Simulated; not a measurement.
## Be₂₇PS₂₆ (charge −1): field-gradient calculation (part 2 of 2)

Continued. System: Be₂₇PS₂₆ (defect cell, 54 atoms in the cell, total charge −1). Method: DFT, PBE, plane-wave PAW, default files, scalar-relativistic, no spin polarisation; cutoff 420 eV, 2×2×2 k-mesh, Fermi–Dirac smearing of 0.01 eV. The structure derives from a Materials Project entry. It belongs to a series of runs on one base structure; here: P on a S site, charge -1, host positions.

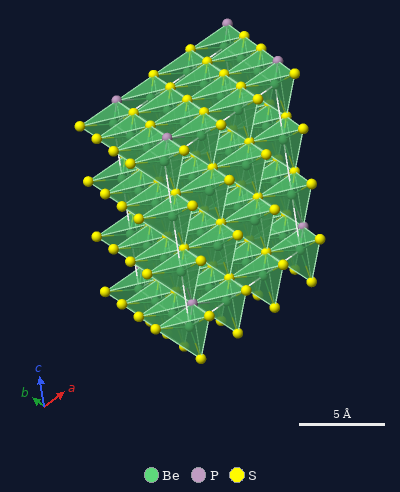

**Figure 1.** The structure as given in the input (polyhedral view of the cell of the calculation, seen slightly off an axis; polyhedra are completed across the faces of the cell).

Log, continued:
```
--- PAW observables at the nuclei: V_zz in 10²¹ V/m², potentials from the cell's mean, atoms counted from 1 ---
  atom   1  Be V_zz =    -0.501128   η = 0.0000   by run symmetry: allowed   C_q = -0.6408 MHz
            electrostatic potential = -241.701182 V   contact ρ = 238.612598 e/Å³
  atom   2  Be V_zz =    -0.501128   η = 0.0000   by run symmetry: allowed   C_q = -0.6408 MHz
            electrostatic potential = -241.701182 V   contact ρ = 238.612598 e/Å³
  atom   3  Be V_zz =    +0.054305   η = 0.2800   by run symmetry: allowed   C_q = +0.0694 MHz
            electrostatic potential = -240.719042 V   contact ρ = 238.518988 e/Å³
  atom   4  Be V_zz =    -0.501128   η = 0.0000   by run symmetry: allowed   C_q = -0.6408 MHz
            electrostatic potential = -241.701182 V   contact ρ = 238.612598 e/Å³
  atom   5  Be V_zz =    +0.032877   η = 0.9406   by run symmetry: allowed   C_q = +0.0420 MHz
            electrostatic potential = -240.610401 V   contact ρ = 238.510492 e/Å³
  atom   6  Be V_zz =    +0.032877   η = 0.9406   by run symmetry: allowed   C_q = +0.0420 MHz
            electrostatic potential = -240.610401 V   contact ρ = 238.510492 e/Å³
  atom   7  Be V_zz =    +0.054305   η = 0.2800   by run symmetry: allowed   C_q = +0.0694 MHz
            electrostatic potential = -240.719042 V   contact ρ = 238.518988 e/Å³
  atom   8  Be V_zz =    +0.032877   η = 0.9406   by run symmetry: allowed   C_q = +0.0420 MHz
            electrostatic potential = -240.610401 V   contact ρ = 238.510492 e/Å³
  atom   9  Be V_zz =    +0.054305   η = 0.2800   by run symmetry: allowed   C_q = +0.0694 MHz
            electrostatic potential = -240.719042 V   contact ρ = 238.518988 e/Å³
  atom  10  Be V_zz =    -0.501128   η = 0.0000   by run symmetry: allowed   C_q = -0.6408 MHz
            electrostatic potential = -241.701182 V   contact ρ = 238.612598 e/Å³
  atom  11  Be V_zz =    +0.032877   η = 0.9406   by run symmetry: allowed   C_q = +0.0420 MHz
            electrostatic potential = -240.610401 V   contact ρ = 238.510492 e/Å³
  atom  12  Be V_zz =    +0.032877   η = 0.9406   by run symmetry: allowed   C_q = +0.0420 MHz
            electrostatic potential = -240.610401 V   contact ρ = 238.510492 e/Å³
  atom  13  Be V_zz =    +0.032877   η = 0.9406   by run symmetry: allowed   C_q = +0.0420 MHz
            electrostatic potential = -240.610401 V   contact ρ = 238.510492 e/Å³
  atom  14  Be V_zz =    -0.000000   η = 0.0000   by run symmetry: forbidden   C_q = -0.0000 MHz
            electrostatic potential = -240.501167 V   contact ρ = 238.509791 e/Å³
  atom  15  Be V_zz =    +0.032877   η = 0.9406   by run symmetry: allowed   C_q = +0.0420 MHz
            electrostatic potential = -240.610401 V   contact ρ = 238.510492 e/Å³
  atom  16  Be V_zz =    +0.032877   η = 0.9406   by run symmetry: allowed   C_q = +0.0420 MHz
            electrostatic potential = -240.610401 V   contact ρ = 238.510492 e/Å³
  atom  17  Be V_zz =    +0.032877   η = 0.9406   by run symmetry: allowed   C_q = +0.0420 MHz
            electrostatic potential = -240.610401 V   contact ρ = 238.510492 e/Å³
  atom  18  Be V_zz =    -0.005633   η = 0.0000   by run symmetry: allowed   C_q = -0.0072 MHz
            electrostatic potential = -240.493156 V   contact ρ = 238.512027 e/Å³
  atom  19  Be V_zz =    +0.054305   η = 0.2800   by run symmetry: allowed   C_q = +0.0694 MHz
            electrostatic potential = -240.719042 V   contact ρ = 238.518988 e/Å³
  atom  20  Be V_zz =    +0.032877   η = 0.9406   by run symmetry: allowed   C_q = +0.0420 MHz
            electrostatic potential = -240.610401 V   contact ρ = 238.510492 e/Å³
  atom  21  Be V_zz =    +0.054305   η = 0.2800   by run symmetry: allowed   C_q = +0.0694 MHz
            electrostatic potential = -240.719042 V   contact ρ = 238.518988 e/Å³
  atom  22  Be V_zz =    +0.032877   η = 0.9406   by run symmetry: allowed   C_q = +0.0420 MHz
            electrostatic potential = -240.610401 V   contact ρ = 238.510492 e/Å³
  atom  23  Be V_zz =    +0.032877   η = 0.9406   by run symmetry: allowed   C_q = +0.0420 MHz
            electrostatic potential = -240.610401 V   contact ρ = 238.510492 e/Å³
  atom  24  Be V_zz =    -0.005633   η = 0.0000   by run symmetry: allowed   C_q = -0.0072 MHz
            electrostatic potential = -240.493156 V   contact ρ = 238.512027 e/Å³
  atom  25  Be V_zz =    +0.054305   η = 0.2800   by run symmetry: allowed   C_q = +0.0694 MHz
            electrostatic potential = -240.719042 V   contact ρ = 238.518988 e/Å³
  atom  26  Be V_zz =    -0.005633   η = 0.0000   by run symmetry: allowed   C_q = -0.0072 MHz
            electrostatic potential = -240.493156 V   contact ρ = 238.512027 e/Å³
  atom  27  Be V_zz =    -0.005633   η = 0.0000   by run symmetry: allowed   C_q = -0.0072 MHz
            electrostatic potential = -240.493156 V   contact ρ = 238.512027 e/Å³
  atom  28  P  V_zz =    -0.000000   η = 0.0000   by run symmetry: forbidden
            electrostatic potential = -1495.636458 V   contact ρ = 16015.407798 e/Å³
  atom  29  S  V_zz =    -1.407484   η = 0.1758   by run symmetry: allowed   C_q = +2.3619 MHz
            electrostatic potential = -1632.263337 V   contact ρ = 19762.709029 e/Å³
  atom  30  S  V_zz =    -1.407484   η = 0.1758   by run symmetry: allowed   C_q = +2.3619 MHz
            electrostatic potential = -1632.263337 V   contact ρ = 19762.709029 e/Å³
  atom  31  S  V_zz =    -1.407484   η = 0.1758   by run symmetry: allowed   C_q = +2.3619 MHz
            electrostatic potential = -1632.263337 V   contact ρ = 19762.709029 e/Å³
  atom  32  S  V_zz =    +0.357758   η = 0.0000   by run symmetry: allowed   C_q = -0.6003 MHz
            electrostatic potential = -1632.042181 V   contact ρ = 19762.604364 e/Å³
  atom  33  S  V_zz =    -1.407484   η = 0.1758   by run symmetry: allowed   C_q = +2.3619 MHz
            electrostatic potential = -1632.263337 V   contact ρ = 19762.709029 e/Å³
  atom  34  S  V_zz =    -1.407484   η = 0.1758   by run symmetry: allowed   C_q = +2.3619 MHz
            electrostatic potential = -1632.263337 V   contact ρ = 19762.709029 e/Å³
  atom  35  S  V_zz =    -1.407484   η = 0.1758   by run symmetry: allowed   C_q = +2.3619 MHz
            electrostatic potential = -1632.263337 V   contact ρ = 19762.709029 e/Å³
  atom  36  S  V_zz =    +0.377248   η = 0.0000   by run symmetry: allowed   C_q = -0.6331 MHz
            electrostatic potential = -1632.043865 V   contact ρ = 19762.587026 e/Å³
  atom  37  S  V_zz =    -1.407484   η = 0.1758   by run symmetry: allowed   C_q = +2.3619 MHz
            electrostatic potential = -1632.263337 V   contact ρ = 19762.709029 e/Å³
  atom  38  S  V_zz =    +0.357758   η = 0.0000   by run symmetry: allowed   C_q = -0.6003 MHz
            electrostatic potential = -1632.042181 V   contact ρ = 19762.604364 e/Å³
  atom  39  S  V_zz =    -1.407484   η = 0.1758   by run symmetry: allowed   C_q = +2.3619 MHz
            electrostatic potential = -1632.263337 V   contact ρ = 19762.709029 e/Å³
  atom  40  S  V_zz =    +0.357758   η = 0.0000   by run symmetry: allowed   C_q = -0.6003 MHz
            electrostatic potential = -1632.042181 V   contact ρ = 19762.604364 e/Å³
  atom  41  S  V_zz =    +0.357758   η = 0.0000   by run symmetry: allowed   C_q = -0.6003 MHz
            electrostatic potential = -1632.042181 V   contact ρ = 19762.604364 e/Å³
  atom  42  S  V_zz =    +0.178877   η = 0.0153   by run symmetry: allowed   C_q = -0.3002 MHz
            electrostatic potential = -1631.988755 V   contact ρ = 19762.588133 e/Å³
  atom  43  S  V_zz =    -1.407484   η = 0.1758   by run symmetry: allowed   C_q = +2.3619 MHz
            electrostatic potential = -1632.263337 V   contact ρ = 19762.709029 e/Å³
  atom  44  S  V_zz =    +0.178877   η = 0.0153   by run symmetry: allowed   C_q = -0.3002 MHz
            electrostatic potential = -1631.988755 V   contact ρ = 19762.588133 e/Å³
  atom  45  S  V_zz =    +0.178877   η = 0.0153   by run symmetry: allowed   C_q = -0.3002 MHz
            electrostatic potential = -1631.988755 V   contact ρ = 19762.588133 e/Å³
  atom  46  S  V_zz =    -1.407484   η = 0.1758   by run symmetry: allowed   C_q = +2.3619 MHz
            electrostatic potential = -1632.263337 V   contact ρ = 19762.709029 e/Å³
  atom  47  S  V_zz =    -1.407484   η = 0.1758   by run symmetry: allowed   C_q = +2.3619 MHz
            electrostatic potential = -1632.263337 V   contact ρ = 19762.709029 e/Å³
  atom  48  S  V_zz =    +0.377248   η = 0.0000   by run symmetry: allowed   C_q = -0.6331 MHz
            electrostatic potential = -1632.043865 V   contact ρ = 19762.587026 e/Å³
  atom  49  S  V_zz =    -1.407484   η = 0.1758   by run symmetry: allowed   C_q = +2.3619 MHz
            electrostatic potential = -1632.263337 V   contact ρ = 19762.709029 e/Å³
  atom  50  S  V_zz =    +0.178877   η = 0.0153   by run symmetry: allowed   C_q = -0.3002 MHz
            electrostatic potential = -1631.988755 V   contact ρ = 19762.588133 e/Å³
  atom  51  S  V_zz =    +0.178877   η = 0.0153   by run symmetry: allowed   C_q = -0.3002 MHz
            electrostatic potential = -1631.988755 V   contact ρ = 19762.588133 e/Å³
  atom  52  S  V_zz =    +0.377248   η = 0.0000   by run symmetry: allowed   C_q = -0.6331 MHz
            electrostatic potential = -1632.043865 V   contact ρ = 19762.587026 e/Å³
  atom  53  S  V_zz =    +0.178877   η = 0.0153   by run symmetry: allowed   C_q = -0.3002 MHz
            electrostatic potential = -1631.988755 V   contact ρ = 19762.588133 e/Å³
  atom  54  S  V_zz =    +0.377248   η = 0.0000   by run symmetry: allowed   C_q = -0.6331 MHz
            electrostatic potential = -1632.043865 V   contact ρ = 19762.587026 e/Å³
--- Band table (eV) ---
  k-point 0: bands = ["-8.4720", "-7.5120", "-7.4672", "-7.4672", "-7.4672", "-7.3803", "-7.3803", "-7.3803", "-7.3426", "-7.0586", "-7.0586", "-7.0304", "-7.0304", "-7.0304", "-6.8502", "-6.5647", "-6.5647", "-6.5647", "-6.5098", "-6.5098", "-6.4895", "-6.4895", "-6.4895", "-6.3538", "-6.3538", "-6.3538", "-2.5069", "0.4775", "0.5225", "0.5225", "0.5225", "0.5527", "0.5527", "0.5527", "0.5775", "0.5775", "0.5775", "0.6242", "0.6242", "0.6242", "0.6302", "0.6936", "0.6936", "0.7291", "0.8479", "0.8479", "0.8479", "1.0681", "1.0736", "1.0736", "1.0736", "1.0797", "1.0797", "1.0940", "1.0940", "1.0940", "1.2012", "1.2012", "1.2012", "1.3089", "1.3089", "1.6372", "1.7876", "1.7876", "1.7876", "2.9759", "2.9759", "2.9759", "2.9991", "2.9991", "2.9991", "3.0045", "3.0045", "3.0045", "3.0327", "3.0327", "3.0327", "3.2908", "3.2908", "3.2908", "3.2914", "3.2914", "3.3421", "3.3421", "3.3421", "3.3524", "3.6773", "3.6773", "3.6773", "4.2588", "4.2588", "4.2588", "4.2871", "4.2871", "4.2871", "4.2976", "4.2976", "4.3692", "4.3692", "4.4005", "4.4005", "4.4005", "4.9043", "4.9043", "4.9043", "6.1201", "6.1201", "6.1201", "8.9798", "8.9798", "8.9798", "9.0086", "9.0086", "9.0452", "9.9421", "9.9421", "9.9421", "9.9675", "9.9675", "9.9675", "9.9966", "10.0225", "10.0225", "10.0225", "10.0785", "10.0785", "10.5155", "10.5475", "10.5475", "10.5475", "10.6214", "10.6214", "10.6214", "10.7297", "10.7454", "10.7454", "10.7721", "10.7721", "10.7721", "10.7991", "10.9255", "10.9255", "10.9255", "11.5868", "11.7092", "11.7092", "11.7167", "11.7167", "11.7167", "11.7346", "11.7346", "11.7346", "11.8360", "11.8360", "11.8360", "11.9303", "11.9303", "12.0257", "12.0257", "12.0257", "14.0546", "14.0744"]
  k-point 1: bands = ["-8.2307", "-8.1080", "-7.5535", "-7.5191", "-7.5191", "-7.3942", "-7.3942", "-7.3127", "-7.0000", "-7.0000", "-6.9689", "-6.9409", "-6.9409", "-6.9368", "-6.8509", "-6.5917", "-6.5749", "-6.5749", "-6.5607", "-6.5607", "-6.5018", "-6.4531", "-6.4531", "-6.4117", "-6.4117", "-6.3534", "-2.4926", "-0.5650", "0.1832", "0.1832", "0.1855", "0.2247", "0.2247", "0.2254", "0.2888", "0.3400", "0.3517", "0.3517", "0.4419", "0.4419", "0.4773", "0.4773", "0.5512", "0.7025", "0.7025", "0.8733", "1.4362", "1.4562", "1.4562", "1.5368", "1.5368", "1.5605", "1.6781", "1.7930", "1.7930", "1.8322", "1.8322", "1.8787", "1.9525", "1.9525", "1.9833", "2.0619", "2.2942", "2.2942", "2.6830", "2.6835", "2.6835", "2.7192", "2.7192", "2.7783", "2.7966", "2.8037", "2.8037", "2.8120", "2.8120", "2.8438", "2.8747", "2.8747", "2.9112", "3.1228", "3.1228", "3.1478", "3.2966", "3.3603", "3.6563", "3.6687", "3.6687", "3.6853", "3.6853", "3.7064", "3.7086", "3.7496", "3.7496", "3.7964", "3.7964", "4.0479", "4.0561", "4.0561", "4.1110", "4.1110", "4.1399", "4.5353", "4.5353", "4.7837", "4.7837", "5.4374", "5.9947", "5.9947", "9.1532", "9.1532", "9.2040", "9.3070", "9.3111", "9.3111", "10.2714", "10.2714", "10.2764", "10.3053", "10.3053", "10.3356", "10.5379", "10.6365", "10.8207", "11.0001", "11.0001", "11.0323", "11.0879", "11.0879", "11.2268", "11.2479", "11.2692", "11.2692", "11.2793", "11.2793", "11.3037", "11.3037", "11.3121", "11.3916", "11.3916", "11.3931", "11.4273", "11.4273", "11.4839", "11.4839", "11.5161", "11.7816", "11.7816", "12.1014", "12.1014", "12.1225", "12.1335", "12.1335", "12.1337", "12.4095", "12.4095", "12.4103", "12.4476", "12.4476", "12.4651", "12.4839", "12.4886", "12.4886"]
  k-point 2: bands = ["-8.0903", "-8.0891", "-7.7469", "-7.7125", "-7.7125", "-7.5484", "-6.9820", "-6.9361", "-6.9361", "-6.9359", "-6.8923", "-6.8691", "-6.8691", "-6.8536", "-6.7857", "-6.7857", "-6.7604", "-6.7344", "-6.7281", "-6.6774", "-6.6774", "-6.5483", "-6.3469", "-6.3065", "-6.3065", "-6.2679", "-2.4861", "-0.2026", "-0.2025", "-0.2025", "-0.1464", "-0.1043", "-0.0797", "-0.0329", "-0.0329", "0.2843", "0.5642", "0.5642", "0.5665", "0.6023", "0.7847", "0.7901", "0.7901", "0.8230", "0.9153", "0.9352", "1.0594", "1.0594", "1.7586", "1.7586", "1.8065", "1.9321", "1.9473", "1.9473", "1.9894", "1.9928", "2.0068", "2.0338", "2.0338", "2.1510", "2.1615", "2.1701", "2.1912", "2.2099", "2.2099", "2.3035", "2.4987", "2.4987", "2.6350", "2.6350", "2.9824", "2.9993", "2.9993", "3.0287", "3.0691", "3.0765", "3.0765", "3.0870", "3.1967", "3.2241", "3.2241", "3.2258", "3.2497", "3.3546", "3.3717", "3.4191", "3.4191", "3.4550", "3.4550", "3.5384", "3.5482", "3.5482", "3.5891", "3.5978", "3.6640", "3.6809", "3.7260", "3.9614", "3.9614", "4.2424", "4.2424", "4.3901", "4.3901", "4.6992", "4.7261", "5.3988", "5.8748", "5.8748", "8.2914", "10.0261", "10.0913", "10.1219", "10.2843", "10.2976", "10.2976", "10.2989", "10.4598", "10.4655", "10.4859", "10.4859", "10.5586", "10.5586", "10.7025", "10.7464", "10.8552", "10.8682", "10.8682", "10.8814", "10.8814", "10.9731", "10.9925", "11.0101", "11.3824", "11.3824", "11.5122", "11.5428", "11.7174", "11.7422", "11.7422", "11.7707", "11.7786", "11.7889", "11.7889", "11.7904", "12.0407", "12.0453", "12.0453", "12.0520", "12.0931", "12.0931", "12.0970", "12.1739", "12.1994", "12.2484", "12.2698", "12.2698", "12.3053", "12.3053", "12.3731", "12.3731", "12.3927", "12.4053"]
--- Löwdin populations: 54 sites ---
  site symbol       q [e]
     0     Be      0.6084
     1     Be      0.6084
     2     Be      0.6004
     3     Be      0.6084
     4     Be      0.5981
     5     Be      0.5981
     6     Be      0.6004
     7     Be      0.5981
     8     Be      0.6004
     9     Be      0.6084
    10     Be      0.5981
    11     Be      0.5981
    12     Be      0.5981
    13     Be      0.5980
    14     Be      0.5981
    15     Be      0.5981
    16     Be      0.5981
    17     Be      0.5989
    18     Be      0.6004
    19     Be      0.5981
    20     Be      0.6004
    21     Be      0.5981
    22     Be      0.5981
    23     Be      0.5989
    24     Be      0.6004
    25     Be      0.5989
    26     Be      0.5989
    27      P      6.6453
    28      S      7.0934
    29      S      7.0934
    30      S      7.0934
    31      S      7.0968
    32      S      7.0934
    33      S      7.0934
    34      S      7.0934
    35      S      7.0984
    36      S      7.0934
    37      S      7.0968
    38      S      7.0934
    39      S      7.0968
    40      S      7.0968
    41      S      7.0974
    42      S      7.0934
    43      S      7.0974
    44      S      7.0974
    45      S      7.0934
    46      S      7.0934
    47      S      7.0984
    48      S      7.0934
    49      S      7.0974
    50      S      7.0974
    51      S      7.0984
    52      S      7.0974
    53      S      7.0984
  spilling = 0.040100 (of n_electrons = 216.000000)
```

File populations.tsv:
```
# site	symbol	l	j	q
# orbitals = lowdin
# n_electrons = 216.000000
# spilling = 0.040100
0	Be	0_2S	-	0.608359
1	Be	0_2S	-	0.608359
2	Be	0_2S	-	0.600420
3	Be	0_2S	-	0.608359
4	Be	0_2S	-	0.598140
5	Be	0_2S	-	0.598140
6	Be	0_2S	-	0.600420
7	Be	0_2S	-	0.598140
8	Be	0_2S	-	0.600420
9	Be	0_2S	-	0.608359
10	Be	0_2S	-	0.598140
11	Be	0_2S	-	0.598140
12	Be	0_2S	-	0.598140
13	Be	0_2S	-	0.598025
14	Be	0_2S	-	0.598140
15	Be	0_2S	-	0.598140
16	Be	0_2S	-	0.598140
17	Be	0_2S	-	0.598914
18	Be	0_2S	-	0.600420
19	Be	0_2S	-	0.598140
20	Be	0_2S	-	0.600420
21	Be	0_2S	-	0.598140
22	Be	0_2S	-	0.598140
23	Be	0_2S	-	0.598914
24	Be	0_2S	-	0.600420
25	Be	0_2S	-	0.598914
26	Be	0_2S	-	0.598914
27	P	0_3S	-	1.689434
27	P	1_3P	-	4.955883
28	S	0_3S	-	1.797756
28	S	1_3P	-	5.295627
29	S	0_3S	-	1.797756
29	S	1_3P	-	5.295627
30	S	0_3S	-	1.797756
30	S	1_3P	-	5.295627
31	S	0_3S	-	1.796725
31	S	1_3P	-	5.300122
32	S	0_3S	-	1.797756
32	S	1_3P	-	5.295627
33	S	0_3S	-	1.797756
33	S	1_3P	-	5.295627
34	S	0_3S	-	1.797756
34	S	1_3P	-	5.295627
35	S	0_3S	-	1.796882
35	S	1_3P	-	5.301503
36	S	0_3S	-	1.797756
36	S	1_3P	-	5.295627
37	S	0_3S	-	1.796725
37	S	1_3P	-	5.300122
38	S	0_3S	-	1.797756
38	S	1_3P	-	5.295627
39	S	0_3S	-	1.796725
39	S	1_3P	-	5.300122
40	S	0_3S	-	1.796725
40	S	1_3P	-	5.300122
41	S	0_3S	-	1.796689
41	S	1_3P	-	5.300679
42	S	0_3S	-	1.797756
42	S	1_3P	-	5.295627
43	S	0_3S	-	1.796689
43	S	1_3P	-	5.300679
44	S	0_3S	-	1.796689
44	S	1_3P	-	5.300679
45	S	0_3S	-	1.797756
45	S	1_3P	-	5.295627
46	S	0_3S	-	1.797756
46	S	1_3P	-	5.295627
47	S	0_3S	-	1.796882
47	S	1_3P	-	5.301503
48	S	0_3S	-	1.797756
48	S	1_3P	-	5.295627
49	S	0_3S	-	1.796689
49	S	1_3P	-	5.300679
50	S	0_3S	-	1.796689
50	S	1_3P	-	5.300679
51	S	0_3S	-	1.796882
51	S	1_3P	-	5.301503
52	S	0_3S	-	1.796689
52	S	1_3P	-	5.300679
53	S	0_3S	-	1.796882
53	S	1_3P	-	5.301503
```

Key numbers:

| quantity | value |
| --- | --- |
| outcome | converged |
| electrons treated | 216 |
| free energy | −26762.6927 eV |
| Fermi energy | 7.206 eV |
| gap on the k-point mesh | 2.17 eV |
| pressure | 0.21 GPa |
| field gradient V_zz (10²¹ V/m²) | Be −0.50, Be −0.50, Be 0.0543, Be −0.50, Be 0.0329, Be 0.0329, Be 0.0543, Be 0.0329 (the first 8 of 54 sites) |
| largest force (length of the vector) | 0.551 eV/Å |
| hardware | 1 thread of Arm Neoverse V2, 24 GiB of memory available, shared host |
| wall time | 48 s |
| peak memory | 1.2 GiB |
